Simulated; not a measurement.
Consider HfO2.

The calculation's input:

```
crystal:
  lattice:
    - [0.0, 2.5575, 2.5575]
    - [2.5575, 0.0, 2.5575]
    - [2.5575, 2.5575, 0.0]
  atoms:
    - { symbol: Hf, position: [0.0, 0.0, 0.0] }
    - { symbol: O, position: [0.75, 0.75, 0.75] }
    - { symbol: O, position: [0.25, 0.25, 0.25] }
hamiltonian:
  xc: pbe0
  pseudopotentials: { kind: paw }
kpoints:
  mp_grid: { grid: [6, 6, 6] }
scf:
  occupations: { method: fermi_dirac, width: 0.05 }
output:
  forces: true
  stress: true
  eigenvalues: true
  write_density: true
  write_potential: true
  elf: true
  volumetric_format: npy
relax:
  f_tol: 0.01
  max_steps: 40
  cell: { stress_tol: 0.05 }
```

Below, planes, directions and counts refer to the conventional cell (a = 5.06 Å, b = 5.06 Å, c = 5.06 Å, α = 90.00°, β = 90.00°, γ = 90.00°).

The fields are those of the run's last geometry, not of the input's.

Space group Fm-3m.

Computed with an electronic-structure code, Kohn-Sham DFT of a periodic cell, PBE0, built-in PAW.

Question: What can the converged valence pseudo-density and electron localisation function tell about the bonding?

Answer: Hf–O (2.19 Å): the density is about 0.58 e/Å³ at the midpoint; the ELF peaks at about 0.85 in the valence shell of O, 0.6 Å from its nucleus, and drops to about 0.15 between the two atoms: no localised pair shows between them.

Question: Metal or insulator at this level of theory?

Answer: It is gapped, with a Kohn–Sham gap of 6.2 eV on the k-point mesh, an upper bound to the gap of this method.

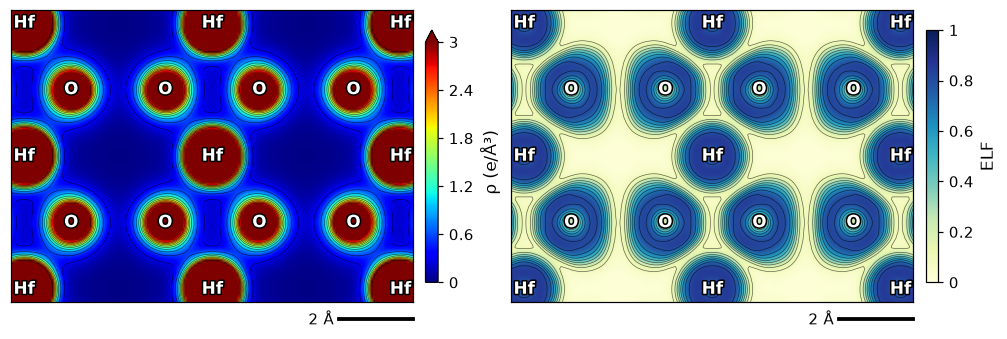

Computed valence pseudo-density and electron localisation function on the (101) plane of the conventional cell, in this order. 

The density is the valence pseudo-density of a PAW calculation; it isn't the true density close to the nuclei.

Time and hardware: the PBE0 cell relaxation behind this (3 atoms in its input) needed 2.9 min (wall time) on one NVIDIA H100 GPU, with 2 threads of AMD EPYC 7R13 (Zen 3). The host was shared, so the time is rough. The program was a development build.
